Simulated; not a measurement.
Run report: InGaP$_{2}$, GW calculation

System: InGaP$_{2}$ (R3m, 4 atoms in the cell).
Method: G0W0 on r2SCAN, plane waves, PAW, no spin polarisation.

The structure derives from a Materials Project entry. The geometry comes from this level: r2SCAN. It belongs to a series of runs on one base structure; here: bands and screening cutoff. Figures and captions count atoms from 1; the log counts them from 0 in places.

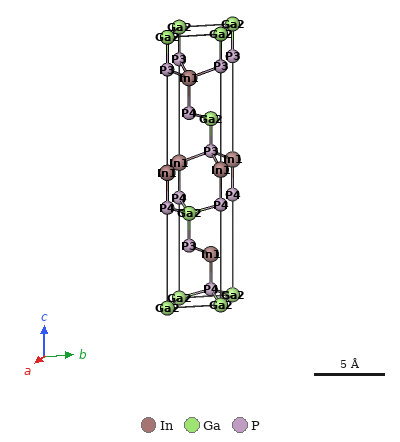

**Figure 1.** The structure as given in the input (ball-and-stick view of the cell 3 times as large as that of the calculation, set on its symmetry axes, seen slightly off an axis; atoms are numbered from 1 in the order of the input).

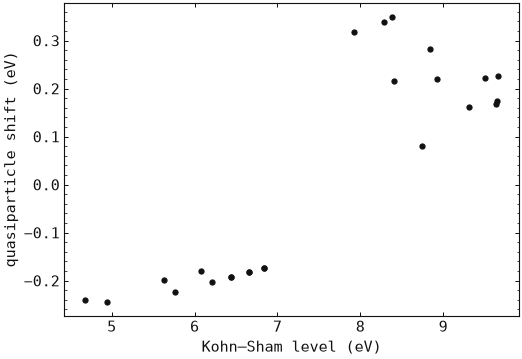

**Figure 2.** Quasiparticle corrections (linearised) against the Kohn–Sham levels, for the bands and k-points computed. On this mesh the gap goes from 1.08 to 1.57 eV.

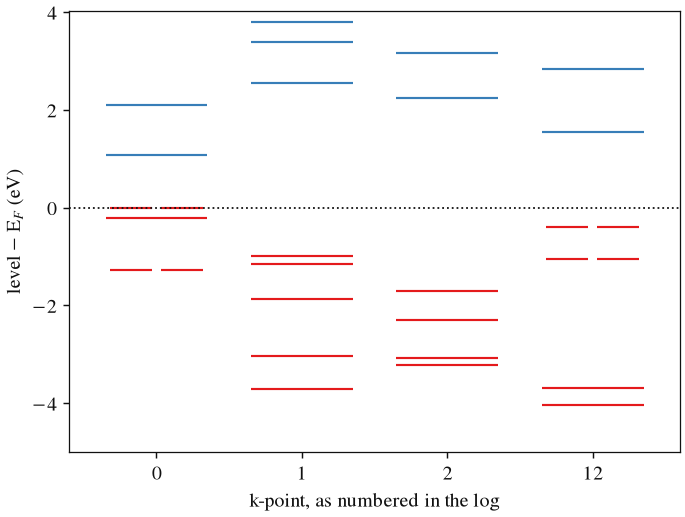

**Figure 3.** Kohn–Sham levels near the Fermi level (dotted) at the few k-points that the log prints; levels within 0.02 eV of each other stand side by side. Among these points the highest filled and lowest empty levels are 1.08 eV apart, which is the gap on the mesh.

The input that produced these results follows, with the program's output.

## The input
```yaml
crystal:
  lattice:
    - [2.0074247519, 1.1589872209, 6.5848576612]
    - [-2.0074247519, 1.1589872209, 6.5848576612]
    - [0.0, -2.3179744418, 6.5848576612]
  atoms:
    - { symbol: In, position: [0.5005805724, 0.5005805724, 0.5005805724] }
    - { symbol: Ga, position: [0.00022043, 0.00022043, 0.00022043] }
    - { symbol: P, position: [0.1193221809, 0.1193221809, 0.1193221809] }
    - { symbol: P, position: [0.6298758167, 0.6298758167, 0.6298758167] }
kpoints:
  mp_grid: { grid: [4, 4, 4] }
hamiltonian:
  xc: r2scan
scf:
  occupations: { method: fixed }
gw:
  n_empty_bands: 149
  ecut_chi: 80
  qp_bands: [v2, c2]
  qp_kpoints: band_edges
  screening: { model: contour_deformation }
```

Launched with:
```bash
dft run input.yaml --threads 2 --pin off --max-ram 3686MiB --backend cpu --events-out ev --progress --plain --runs-dir out
```

## The program's output
```
Engine: dft, aarch64-unknown-linux-gnu
Pseudopotentials: kind: paw
Pseudopotential: In, paw, valence charge 13, recommended cutoff 500 eV (meta_gga), In.paw
Pseudopotential: Ga, paw, valence charge 13, recommended cutoff 500 eV (meta_gga), Ga.paw
Pseudopotential: P, paw, valence charge 5, recommended cutoff 500 eV (meta_gga), P.paw
Functional definition: r2SCAN
  parameter k0 = 0.174
  parameter k1 = 0.065
  parameter a1 = 4.9479
  exchange = r2scan_x(k0 = k0, k1 = k1, a1 = a1)
  correlation = r2scan_c
Crystal: 4 atoms, lattice volume = 91.921 Å³
Basis set: ecut = 500 eV, 2383 PW (Γ), exchange–correlation on 216×216×216 points (64 copies of the dense FFT grid, shifted against one another)
Bands: 22, of which v1, the nominal top of the filled ones, is band 18 counted from 1 (17 counted from 0)
Symmetry: 6 space group operations
Space group: R3m (ITA 160), of the structure as read, at distance tolerance 4.5e-5 Å
k-points: 13 of 64 (time reversal used)
Non-local potential: In, projectors of the file, l = 0: 2, l = 1: 2, l = 2: 2, l = 3: 2
Non-local potential: Ga, projectors of the file, l = 0: 2, l = 1: 2, l = 2: 3, l = 3: 1
Non-local potential: P, projectors of the file, l = 0: 2, l = 1: 2, l = 2: 2
PAW form: soft (Blöchl's): semilocal exchange-correlation on the pseudo side does not see the compensation charge
PAW frozen core: In, regenerated for the run's functional (the file was generated under x = pbe(κ = 0.804, μ = 0.2195149727645171), c = pbe(β = 0.06672455060314922))
PAW frozen core: Ga, regenerated for the run's functional (the file was generated under x = pbe(κ = 0.804, μ = 0.2195149727645171), c = pbe(β = 0.06672455060314922))
PAW frozen core: P, regenerated for the run's functional (the file was generated under x = pbe(κ = 0.804, μ = 0.2195149727645171), c = pbe(β = 0.06672455060314922))
PAW one-centre angular grid: In, 590 points (default); XC on 289 of its mesh's 2783 points in the sphere
PAW one-centre angular grid: Ga, 590 points (default); XC on 160 Gauss nodes
PAW one-centre angular grid: P, 302 points (default); XC on 160 Gauss nodes
Initial density: superposition of atomic densities (neutral atoms: chi_scale 0, normalization atom), corrected by the library's trained network
Initial wavefunctions: pseudopotential atomic-orbital guess
Functional: x = r2scan, c = r2scan; τ floored in thin density (d = 2e-4 eV/Å³)
SCF iter   1: F=—  HF=-10921.924654 eV  |F-HF|=—  |Δ(HF+E_count)|=         —  Δρ=7.97e-3  dr2=3.47e-2  dr2_τ=1.93e-2  ethr=1.77e-3  ⟨swp⟩=5.0  Hψ=1259  notcnv=0  defer=24
preconditioner: auto → Resta (q_TF=auto, 2.334 Å⁻¹)  ε∞=3.6  [insulator: Δε(μ)=1.056 eV  Ē_g=14.353 eV  n_scr=22 (ndim 8)  ℏωp=23.2 eV  f_vac=0.017  ε∞_Penn≈3.6]
SCF iter   2: F=—  HF=-10921.943004 eV  |F-HF|=—  |Δ(HF+E_count)|=   1.83e-2  Δρ=2.63e-3  dr2=4.01e-3  dr2_τ=1.72e-4  ethr=9.65e-5  ⟨swp⟩=3.0  Hψ=671  notcnv=0  defer=26
SCF iter   3: F=—  HF=-10921.942793 eV  |F-HF|=—  |Δ(HF+E_count)|=   2.11e-4  Δρ=1.79e-3  dr2=1.49e-3  dr2_τ=2.46e-5  ethr=1.11e-5  ⟨swp⟩=2.3  Hψ=550  notcnv=0  defer=26
SCF iter   4: F=—  HF=-10921.942981 eV  |F-HF|=—  |Δ(HF+E_count)|=   1.87e-4  Δρ=3.17e-4  dr2=7.72e-5  dr2_τ=2.53e-6  ethr=4.13e-6  ⟨swp⟩=3.0  Hψ=546  notcnv=0  defer=26
SCF iter   5: F=—  HF=-10921.943007 eV  |F-HF|=—  |Δ(HF+E_count)|=   2.62e-5  Δρ=7.31e-5  dr2=5.14e-6  dr2_τ=3.34e-7  ethr=2.14e-7  ⟨swp⟩=3.0  Hψ=528  notcnv=0  defer=26
SCF iter   6: F=—  HF=-10921.943010 eV  |F-HF|=—  |Δ(HF+E_count)|=   3.33e-6  Δρ=1.73e-5  dr2=5.58e-7  dr2_τ=1.54e-8  ethr=1.43e-8  ⟨swp⟩=2.5  Hψ=500  notcnv=0  defer=26
SCF iter   7: F=-10921.943010 eV  HF=-10921.943010 eV  |F-HF|=1.05e-8  |Δ(HF+E_count)|=   1.47e-7  Δρ=4.73e-6  dr2=2.78e-8  dr2_τ=1.53e-9  ethr=2.78e-10  ⟨swp⟩=8.6  Hψ=1349  notcnv=0
SCF 1 converged in 7 iterations: F = -10921.943010 eV  dr2 = 2.78e-8
  greatest PAW one-centre occupation: 0.994 electrons in one spin orbital (limit 2), on the Ga atom at site 1 (counted from 0), in its partial waves of l = 2
NSCF: frozen V_eff on 13 k-points
G₀W₀ screening: q 1/13
G₀W₀ screening: q 2/13 (q-point 5)
G₀W₀ screening: q 3/13 (q-point 2)
G₀W₀ screening: q 4/13
G₀W₀ screening: q 5/13 (q-point 6)
G₀W₀ screening: q 6/13 (q-point 9)
G₀W₀ screening: q 7/13 (q-point 10)
G₀W₀ screening: q 8/13 (q-point 11)
G₀W₀ screening: q 9/13 (q-point 12)
G₀W₀ screening: q 10/13 (q-point 3)
G₀W₀ screening: q 11/13 (q-point 7)
G₀W₀ screening: q 12/13 (q-point 8)
G₀W₀ screening: q 13/13
G₀W₀ self-energy: k 1/6
G₀W₀ self-energy: k 2/6
G₀W₀ self-energy: k 3/6
G₀W₀ self-energy: k 4/6
G₀W₀ self-energy: k 5/6
G₀W₀ self-energy: k 6/6
NSCF: frozen V_eff on 1 k-points
NSCF: frozen V_eff on 1 k-points
NSCF: frozen V_eff on 1 k-points
SCF converged after 7 iterations
Free energy (F): -10921.943010 eV
Harris-Foulkes:  -10921.943010 eV  (|F-HF|=1.05e-8)
Internal energy: -10921.943010 eV  (E = F + TS)
E sigma→0 (E₀):  -10921.943010 eV
Fermi energy:    6.838033 eV
--- Per-component energies (eV) ---
  E_band       = -133.641676
  E_kinetic    = 498.342172
  E_local      = -3634.783314  (includes V_loc(G=0)·N_el)
  E_nonlocal   = 862.444002
  E_hartree    = 1588.275805
  E_xc         = -379.515217
  E_vxc        = -295.386367  (∫ρ·V_xc dr)
  E_paw        = -7342.057029  (= ΣΔE_a)
  E_vpaw       = -756.998380  (= ΣTr[D̂ρ^β])
  E_aug_tail   = -0.000028  (compensation charges beyond the density's cutoff)
  E_vtau       = 16.190264  (kinetic-family band-sum trace: ∫τ·v_τ [+ j·A + Jᵃ·Aᵃ] dr)
  E_ewald      = -2514.780193
  E_core_change = 0.130792  (= ΣΔE_core)
  E_smearing   = -0.000000  (= −TS)
  E_closure    = -0.000000  (closes the sum)
  Σ components = -10921.943010   (vs F -10921.943010, Δ=0.00e0)
--- Band table (eV; the first three rows and the last of 13) ---
  k-point 0: bands = ["-8.4143", "-8.3388", "-8.3388", "-8.2676", "-8.2676", "-7.9874", "-7.9178", "-7.9178", "-7.7529", "-7.7529", "-5.6759", "-3.7142", "0.3936", "5.5662", "5.5662", "6.6335", "6.8380", "6.8380", "7.9215", "8.9309", "10.9199", "10.9199"]
  k-point 1: bands = ["-8.4112", "-8.3592", "-8.3248", "-8.2737", "-8.2642", "-8.0277", "-7.9045", "-7.8817", "-7.7733", "-7.7446", "-4.9823", "-3.3002", "0.6958", "3.1309", "3.8122", "4.9681", "5.6927", "5.8441", "9.3822", "10.2259", "10.6334", "12.2255"]
  k-point 2: bands = ["-8.4152", "-8.3737", "-8.3132", "-8.2793", "-8.2582", "-8.0810", "-7.8751", "-7.8562", "-7.7875", "-7.7245", "-3.5774", "-3.2967", "0.5877", "1.2882", "3.6099", "3.7676", "4.5360", "5.1243", "9.0785", "10.0082", "11.5738", "11.7697"]
  k-point 12: bands = ["-8.4107", "-8.3377", "-8.3377", "-8.2667", "-8.2667", "-7.9974", "-7.9196", "-7.9196", "-7.7534", "-7.7534", "-5.0861", "-4.7432", "2.8006", "3.1498", "5.7911", "5.7911", "6.4387", "6.4387", "8.3838", "9.6670", "11.4174", "11.4174"]
--- G₀W₀: contour deformation, 7 samples at zero and on the imaginary axis and 1 off it, 64 q-points, 149 empty bands' worth ---
  eigenvalues of the whole cell's RPA ε∞ on this k-mesh (on a slab, of 1 + 4πα/V) = 11.3019, 14.7760, 14.7760; static W/v taken at q = 0 is 0.067513
  bands read: the sum over 167 bands ends inside a degenerate multiplet in 1 slot, whose members it reads at an even weight; the widest, k=0: bands 167 to 168 (counted from 1) at 1/2 each
  gw.qp_kpoints: band_edges: 6 of 13 stored k-points solved, in 1 pass; an edge of the gap read off the rows below is read off those points alone
    valence top: of the k-points left out ik 10 came nearest to being solved in a further pass, in band 18 (counted from 1, as in the quasiparticle table): it holds the edge there only if its correction is more favourable than any solved in that band by at least 0.669 eV; those differ by 0.070 eV
    conduction bottom: of the k-points left out ik 9 came nearest to being solved in a further pass, in band 19 (counted from 1, as in the quasiparticle table): it holds the edge there only if its correction is more favourable than any solved in that band by at least 0.736 eV; those differ by 0.184 eV
    ik  band        ε_KS         Σx   Σc(E_QP)       V_xc       Z   E_QP_lin       E_QP  E_QP is
     0    17      6.8380   -17.0186     1.5313   -15.3144  0.7661     6.6647     6.6652  root
     0    18      6.8380   -17.0186     1.5313   -15.3144  0.7661     6.6647     6.6652  root
     0    19      7.9215   -10.1079    -3.5798   -14.0038  0.7806     8.2394     8.2376  root
     0    20      8.9309    -9.0606    -3.8609   -13.1411  0.7848     9.1514     9.1505  root
     3    17      6.0783   -16.3329     1.4838   -14.6690  0.7655     5.8976     5.8982  root
     3    18      6.2165   -16.5845     1.6628   -14.7191  0.7637     6.0130     6.0138  root
     3    19      8.8370    -8.7430    -3.7390   -12.7624  0.7816     9.1189     9.1174  root
     3    20      9.6483    -7.5966    -3.9040   -11.6746  0.7842     9.8229     9.8223  root
     6    17      5.6340   -16.1804     1.6573   -14.3253  0.7617     5.4355     5.4362  root
     6    18      5.7587   -16.4271     1.8178   -14.3870  0.7603     5.5354     5.5364  root
     6    19      8.4045    -8.2127    -3.6435   -12.0711  0.7862     8.6203     8.6195  root
     6    20      8.7451    -7.0909    -3.5660   -10.7379  0.7936     8.8261     8.8260  root
     7    17      6.6545   -16.8422     1.5827   -15.0783  0.7652     6.4726     6.4732  root
     7    18      6.6545   -16.8422     1.5827   -15.0783  0.7652     6.4726     6.4732  root
     7    19      8.2868    -9.3251    -3.7011   -13.3621  0.7771     8.6248     8.6226  root
     7    20      9.5028    -9.1233    -3.9496   -13.2946  0.7814     9.7255     9.7246  root
    11    17      4.6757   -15.9217     2.0053   -13.6773  0.7523     4.4353     4.4366  root
    11    18      4.9494   -15.7561     1.9110   -13.6025  0.7542     4.7056     4.7069  root
    11    19      9.3163    -7.5319    -3.7058   -11.3997  0.7871     9.4788     9.4783  root
    11    20      9.6402    -7.4841    -3.7915   -11.4436  0.7868     9.8087     9.8082  root
    12    17      6.4387   -16.6874     1.6703   -14.8251  0.7638     6.2460     6.2467  root
    12    18      6.4387   -16.6874     1.6703   -14.8251  0.7638     6.2460     6.2467  root
    12    19      8.3838    -9.0045    -3.7920   -13.1428  0.7764     8.7325     8.7301  root
    12    20      9.6670    -8.4462    -4.0391   -12.7108  0.7838     9.8935     9.8925  root
```

## Key numbers

```csv
quantity,value
outcome,converged
space group (tolerance 0.01 Å),R3m (160)
electrons treated,36
free energy,−10921.9430 eV
Fermi energy,6.838 eV
gap on the k-point mesh,1.08 eV
quasiparticle gap on the mesh,1.57 eV
hardware,"2 threads of Arm Neoverse V1, 24 GiB of memory available, shared host"
wall time,2.3 min (CPU time 4.6 min)
peak memory,1 GiB
```

## Notes

The GW levels are not extrapolated in basis or mesh.
